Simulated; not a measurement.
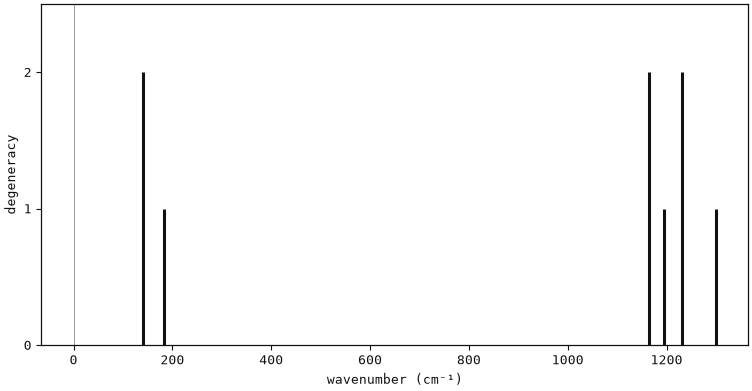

The figure shows the zone-centre optical phonon frequencies (the three acoustic modes are left out) for ZrH, space group P4_2/mmc (No. 131).

Starting cell:
```
Zr H
1.0
     3.23470    0.00000    0.00000
     0.00000    3.23470    0.00000
     0.00000    0.00000    5.01985
Zr H
2 2
Direct
  0.00000 0.50000 0.00000
  0.50000 0.00000 0.50000
  0.00000 0.00000 0.75000
  0.00000 0.00000 0.25000
```

Calculation: harmonic phonon frequencies at the zone centre with atoms at rest in the given cell, without the long-range term of polar modes, the three translations left out, imaginary frequencies are negative; plane waves with PAW datasets, Γ-centred k mesh. Level: PBE, no spin polarisation.

| setting | value |
| --- | --- |
| wave cutoff | 420 eV |
| k mesh | 14×14×8 |
| occupations | Fermi–Dirac |
| smearing width | 0.15 eV |
| pressure | 0 GPa |
| phonon method | linear response |

This calculation gives: highest mode 1300.4 cm⁻¹ and lowest optical mode 140.5 cm⁻¹.

Now the level changes from PBE to PBEsol, and the cell is that level's own (12.72 against 13.13 Å³/atom). What happens?

The highest mode rises from 1300.4 to 1346.8 cm⁻¹ (+3.6 %) and the lowest optical mode rises from 140.5 to 142.6 cm⁻¹ (+1.5 %).

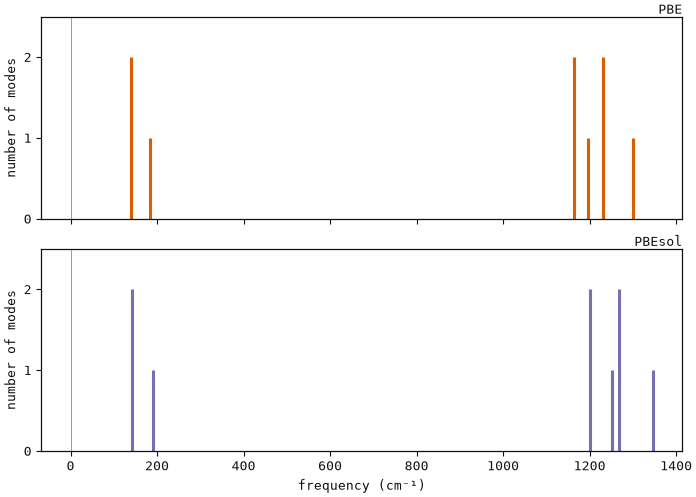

The two results together.

For both, limits of the calculation: metal sensitive to the k mesh.

Wall times: PBE phonon run, 84 s on one thread (processor not recorded); PBEsol phonon run, 2.1 min on one thread of Arm Neoverse V2. Launch command of the longer: `dft run input.yaml --threads 1 --pin off --max-ram 3072MiB --backend cpu --events-out ev --progress --plain --runs-dir out`. Each time covers all that its run computed. Some hosts were shared, and the program was a development build.
